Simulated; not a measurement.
# Run report: TiAl$_{3}$, single-point calculation

- system: TiAl$_{3}$ (I4/mmm, 4 atoms in the cell)
- method: DFT r2SCAN, scalar-relativistic, plane waves, PAW, no spin polarisation

The structure derives from a Materials Project entry. It belongs to a series of runs on one base structure; here: bulk in the cell of the (1 1 0) plane. Figures and captions count atoms from 1; the log counts them from 0 in places.

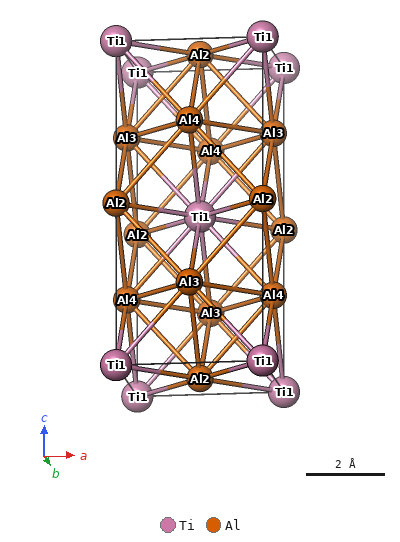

*The structure as given in the input (ball-and-stick view of the cell 2 times as large as that of the calculation, set on its symmetry axes, seen at an oblique angle; atoms are numbered from 1 in the order of the input). An atom can appear more than once, as a periodic image.*

Near neighbours in the periodic cell (some may lie outside the picture): Ti has 12 Al at 2.70 to 2.87 Å; Al has 8 Al at 2.70 to 2.87 Å and 4 Ti at 2.70 to 2.87 Å.

## Input file
```yaml
crystal:
  lattice:
    - [5.0642163393, 0.0, 0.0]
    - [2.1767051331, 4.5725531046, 0.0]
    - [1.4437556031, -2.2862765523, 2.7039768333]
  atoms:
    - { symbol: Ti, position: [0.0, 0.0, 0.0] }
    - { symbol: Al, position: [0.5, 0.5, 0.0] }
    - { symbol: Al, position: [0.25, 0.25, 0.5] }
    - { symbol: Al, position: [0.75, 0.75, 0.5] }
basis:
  ecutwfc: 500
kpoints:
  mp_grid: { grid: [8, 8, 13] }
hamiltonian:
  xc: r2scan
scf:
  occupations: { method: gaussian, width: 0.1 }
output:
  forces: true
  stress: true
  eigenvalues: true
  write_density: true
  write_potential: true
  elf: true
  volumetric_format: npy
```

Hardware: 2 threads of AMD EPYC (Zen 3), 32 GiB of memory available, shared host.

Launch command:
```bash
dft run input.yaml --threads 2 --pin off --max-ram 5120MiB --backend cpu --events-out ev --progress --plain --runs-dir out
```

## The program's output
```
Warning: crystal.symmetry: narrowed to the stabiliser of the k-point mesh — unitary ops 16 → 4; excluded 12 operations that carry a point of the 8×8×13 mesh (shift [0, 0, 0]) off the mesh (the run samples exactly the mesh kpoints.mp_grid names, as under crystal.symmetry.detect: false, and its converged state has the mesh's symmetry, not the crystal's; ε∞, the Born charges and the force constants of a linear response (`dielectric:` by the response, `phonons.method: dfpt`) are averaged over those of the crystal's operations that the state keeps within a tolerance, where `mesh_tensors`, `unaveraged_element` or `gamma_mean_max_change_ev_ang2` stands beside them; a row that `dielectric.field_direction` solves alone is averaged likewise, with nothing beside; a Γ-centred mesh of equal divisions is mapped onto itself by every operation and keeps the whole group, as does a half-shifted one under kpoints.further_shifts: images)
Engine: dft, x86_64-unknown-linux-gnu
Pseudopotentials: kind: paw
Pseudopotential: Ti, paw, valence charge 12, recommended cutoff 500 eV (meta_gga), Ti.paw
Pseudopotential: Al, paw, valence charge 3, recommended cutoff 500 eV (meta_gga), Al.paw
Functional definition: r2SCAN
  parameter k0 = 0.174
  parameter k1 = 0.065
  parameter a1 = 4.9479
  exchange = r2scan_x(k0 = k0, k1 = k1, a1 = a1)
  correlation = r2scan_c
Crystal: 4 atoms, lattice volume = 62.614 Å³
Basis set: ecut = 500 eV, 1555 PW (Γ), exchange–correlation on 160×160×120 points (64 copies of the dense FFT grid, shifted against one another)
Bands: 15, of which v1, the nominal top of the filled ones, is band 11 counted from 1 (10 counted from 0)
Symmetry: 4 space group operations
k-points: 237 of 832
Non-local potential: Ti, projectors of the file, l = 0: 3, l = 1: 2, l = 2: 3, l = 3: 1
Non-local potential: Al, projectors of the file, l = 0: 2, l = 1: 2, l = 2: 1
PAW form: soft (Blöchl's): semilocal exchange-correlation on the pseudo side does not see the compensation charge
PAW frozen core: Ti, regenerated for the run's functional (the file was generated under x = pbe(κ = 0.804, μ = 0.2195149727645171), c = pbe(β = 0.06672455060314922))
PAW frozen core: Al, regenerated for the run's functional (the file was generated under x = pbe(κ = 0.804, μ = 0.2195149727645171), c = pbe(β = 0.06672455060314922))
PAW one-centre angular grid: Ti, 590 points (default); XC on 160 Gauss nodes
PAW one-centre angular grid: Al, 302 points (default); XC on 160 Gauss nodes
Initial density: superposition of atomic densities (neutral atoms: chi_scale 0, normalization atom), corrected by the library's trained network
Initial wavefunctions: pseudopotential atomic-orbital guess
Functional: x = r2scan, c = r2scan; τ floored in thin density (d = 2e-4 eV/Å³)
SCF iter   1: F=—  HF=-4127.314616 eV  |F-HF|=—  |Δ(HF+E_count)|=         —  Δρ=1.27e-2  dr2=1.34e-1  dr2_τ=2.77e-2  ethr=1.77e-3  ⟨swp⟩=5.4  Hψ=20747  notcnv=0
preconditioner: auto → Kerker (q_TF=auto, 2.274 Å⁻¹)  [metal: Δε(μ)=0.014 eV  Ē_g=6.021 eV  σ=0.100 eV  W_gap=0.08  n_scr=10 (ndim 8)  ℏωp=16.9 eV  f_vac=0.000  D(μ)=1.07/eV (n_scr^D=2)]
SCF iter   2: F=—  HF=-4127.353475 eV  |F-HF|=—  |Δ(HF+E_count)|=   3.89e-2  Δρ=4.93e-3  dr2=1.83e-2  dr2_τ=3.50e-3  ethr=6.37e-4  ⟨swp⟩=2.7  Hψ=8836  notcnv=0  defer=43
SCF iter   3: F=—  HF=-4127.352489 eV  |F-HF|=—  |Δ(HF+E_count)|=   9.86e-4  Δρ=2.38e-3  dr2=3.29e-3  dr2_τ=7.84e-5  ethr=8.69e-5  ⟨swp⟩=2.0  Hψ=5090  notcnv=0  defer=43
SCF iter   4: F=—  HF=-4127.352488 eV  |F-HF|=—  |Δ(HF+E_count)|=   1.34e-6  Δρ=2.46e-4  dr2=3.69e-5  dr2_τ=2.80e-6  ethr=1.57e-5  ⟨swp⟩=2.8  Hψ=5781  notcnv=0  defer=43
SCF iter   5: F=—  HF=-4127.352519 eV  |F-HF|=—  |Δ(HF+E_count)|=   3.15e-5  Δρ=1.03e-4  dr2=7.91e-6  dr2_τ=3.79e-7  ethr=1.76e-7  ⟨swp⟩=2.0  Hψ=5073  notcnv=0  defer=43
SCF iter   6: F=—  HF=-4127.352518 eV  |F-HF|=—  |Δ(HF+E_count)|=   1.57e-6  Δρ=2.73e-5  dr2=6.99e-7  dr2_τ=1.92e-8  ethr=3.76e-8  ⟨swp⟩=1.6  Hψ=4356  notcnv=0  defer=43
SCF iter   7: F=-4127.352518 eV  HF=-4127.352518 eV  |F-HF|=3.78e-9  |Δ(HF+E_count)|=   8.94e-8  Δρ=3.91e-6  dr2=1.16e-8  dr2_τ=4.04e-10  ethr=4.76e-10  ⟨swp⟩=8.7  Hψ=22975  notcnv=0
SCF 1 converged in 7 iterations: F = -4127.352518 eV  dr2 = 1.16e-8
  greatest PAW one-centre occupation: 1.001 electrons in one spin orbital (limit 2), on the Ti atom at site 0 (counted from 0), in its partial waves of l = 1
```

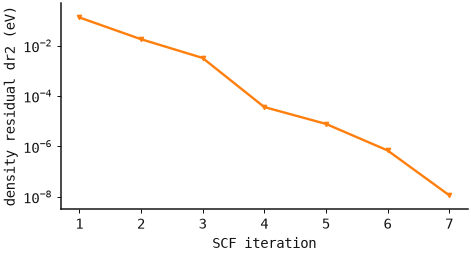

*Convergence of the self-consistent field: density residual dr2 against the SCF iteration.*

The residual falls at every step.

```
SCF converged after 7 iterations
Free energy (F): -4127.352518 eV
Harris-Foulkes:  -4127.352518 eV  (|F-HF|=3.78e-9)
Internal energy: -4127.346816 eV  (E = F + TS)
E sigma→0 (E₀):  -4127.349667 eV
Entropy (-TS):   -0.005701 eV (-1.425 meV/atom)
Fermi energy:    9.690297 eV
--- Per-component energies (eV) ---
  E_band       = -166.135166
  E_kinetic    = 345.038462
  E_local      = -1184.020289  (includes V_loc(G=0)·N_el)
  E_nonlocal   = 37.647931
  E_hartree    = 521.257110
  E_xc         = -204.747772
  E_vxc        = -228.342748  (∫ρ·V_xc dr)
  E_paw        = -2477.164674  (= ΣΔE_a)
  E_vpaw       = -191.709578  (= ΣTr[D̂ρ^β])
  E_aug_tail   = 0.000093  (compensation charges beyond the density's cutoff)
  E_vtau       = 12.740013  (kinetic-family band-sum trace: ∫τ·v_τ [+ j·A + Jᵃ·Aᵃ] dr)
  E_ewald      = -1164.923897
  E_core_change = -0.433781  (= ΣΔE_core)
  E_smearing   = -0.005701  (= −TS)
  E_closure    = 0.000000  (closes the sum)
  Σ components = -4127.352518   (vs F -4127.352518, Δ=0.00e0)
--- Forces (eV/Å), atoms counted from 1 ---
  atom   1  Ti    -0.00000000     0.00000000     0.00000000
  atom   2  Al     0.00000000     0.00000000     0.00000000
  atom   3  Al    -0.00226642    -0.00143122     0.00000000
  atom   4  Al     0.00226642     0.00143122    -0.00000000
  max |Σ_I F_I| component: 0.00e0 eV/Å
--- Stress (GPa, compression-positive) ---
       -0.094968      -0.098111       0.036281
       -0.098111      -0.001559      -0.057453
        0.036281      -0.057453      -0.050565
  P = ⅓ Tr σ = -0.0490 GPa (-0.490 kbar)
--- Band table (eV; the first three rows and the last of 237) ---
  k-point 0: bands = ["-49.1421", "-24.3986", "-24.3957", "-24.3324", "-1.0503", "6.7294", "6.8051", "8.2349", "8.3793", "8.3795", "10.5584", "11.4576", "11.4592", "11.8851", "12.5754"]
  k-point 1: bands = ["-49.1419", "-24.4003", "-24.3972", "-24.3321", "-0.9194", "6.7388", "6.8383", "8.0120", "8.0713", "8.3389", "9.9757", "11.6288", "11.6697", "11.7561", "12.8656"]
  k-point 2: bands = ["-49.1415", "-24.4049", "-24.4013", "-24.3314", "-0.5306", "6.5426", "7.1350", "7.2504", "7.7081", "8.2733", "8.9393", "11.6791", "11.8754", "11.9429", "13.1230"]
  k-point 236: bands = ["-49.1394", "-24.4239", "-24.4216", "-24.3282", "3.4904", "4.3247", "4.6452", "6.1077", "6.4107", "7.5945", "8.6621", "11.6727", "11.8724", "12.3522", "12.7485"]
```

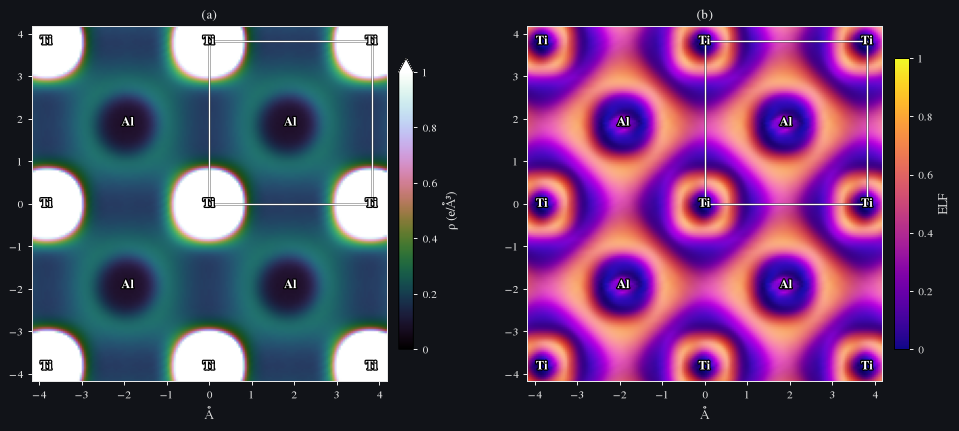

*(a) valence charge density (pseudo); (b) ELF on the (001) plane of the conventional cell.*

The section cuts through Ti and Al sites. Ti–Al (2.70 Å): ρ at the midpoint is about 0.23 e/Å³; the ELF is about 0.35 at the midpoint, which marks metallic bonding. Away from the nuclei the density in this plane falls to 0.15 e/Å³ at its lowest. The strong features right at Ti lie inside the PAW spheres (semicore, d or f shells) and say nothing about bonding. The fields are those of the smooth PAW valence density.

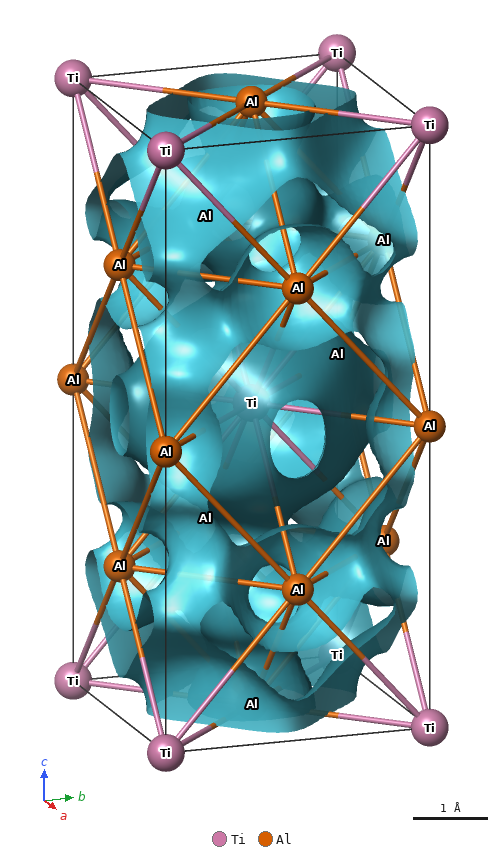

*Isosurface of the electron localisation function at 0.55 (cyan), seen slightly off an axis. Only the valence region is drawn (cores and ρ < 0.01 e/Å³ removed). Sticks mark near contacts. The outline is the cell set on symmetry axes.*

The ELF exceeds this value in one network that runs through the whole crystal, counted in one cell of 8 atoms.  Values along some short contacts: Ti–Al (2.70 Å): the ELF is about 0.35 at the midpoint, as expected for metallic bonding. Al–Al (2.70 Å): the ELF peaks at about 0.70 between the atoms.

## Results in brief

```tsv
quantity	value
outcome	converged
space group (tolerance 0.01 Å)	I4/mmm (139)
electrons treated	21
free energy	−4127.3525 eV
Fermi energy	9.690 eV
gap on the k-point mesh	none (metallic)
pressure	−0.05 GPa
largest force (length of the vector)	0.003 eV/Å
wall time	19 s (CPU time 37 s)
peak memory	0.77 GiB
```

## Remarks

The program warns: the k-point mesh lowers the symmetry that the run can use.
